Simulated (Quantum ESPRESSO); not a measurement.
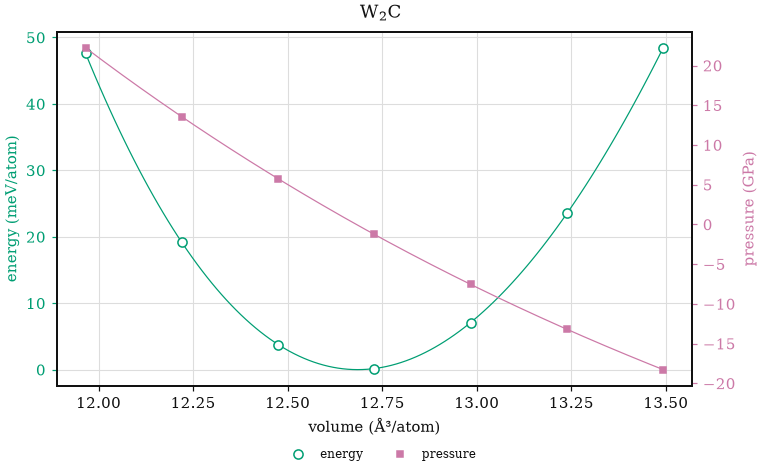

Plotted: energy and pressure against volume for W₂C, space group P-3m1 (No. 164).

Cell as given: a = 3.070 Å, b = 3.070 Å, c = 4.678 Å, α = 90.00°, β = 90.00°, γ = 120.00°; 3 atoms.

Calculation (Quantum ESPRESSO 7.5): plane-wave DFT, no spin polarisation; energies at scaled volumes of the given cell, shape and fractions fixed, counted from the fit's minimum, third-order Birch-Murnaghan fit. Level: PBE.

```tsv
setting	value
k mesh	10×10×6
occupations	Fermi–Dirac
smearing width	0.05 eV
potentials	SSSP 1.3 efficiency PBE
wave cutoff	748.3 eV
density cutoff	5987 eV
```

Q: Give the fitted equation-of-state parameters.

A: A third-order Birch–Murnaghan fit gives V0 = 12.69 Å³/atom, B0 = 337 GPa and B′ = 4.3.

Q: Read off the course of the pressure.

A: It falls from 22.23 GPa at volume 11.97 Å³/atom to −18.28 GPa at 13.49 Å³/atom, and changes sign near 12.68 Å³/atom.

Keep in mind: the atomic fractions, and in a volume scan the shape, are frozen while scaling, which makes layered, chain and framework solids too stiff.

The computed values:

```json
{"volume (Å³/atom)": "11.97", "energy (meV/atom)": "47.62", "pressure (GPa)": "22.23"}
{"volume (Å³/atom)": "12.22", "energy (meV/atom)": "19.16", "pressure (GPa)": "13.55"}
{"volume (Å³/atom)": "12.47", "energy (meV/atom)": "3.78", "pressure (GPa)": "5.75"}
{"volume (Å³/atom)": "12.73", "energy (meV/atom)": "0.15", "pressure (GPa)": "-1.26"}
{"volume (Å³/atom)": "12.98", "energy (meV/atom)": "7.09", "pressure (GPa)": "-7.55"}
{"volume (Å³/atom)": "13.24", "energy (meV/atom)": "23.51", "pressure (GPa)": "-13.20"}
{"volume (Å³/atom)": "13.49", "energy (meV/atom)": "48.44", "pressure (GPa)": "-18.28"}
```

Cost: a run of the PBE equation of state behind this (3 atoms in its input) took 7.5 min on one thread of Intel Xeon Platinum 8375C (Ice Lake). Launch command: `OMP_NUM_THREADS=1 pw.x -in pw.in > pw.out`. The host was shared, so the time is rough.
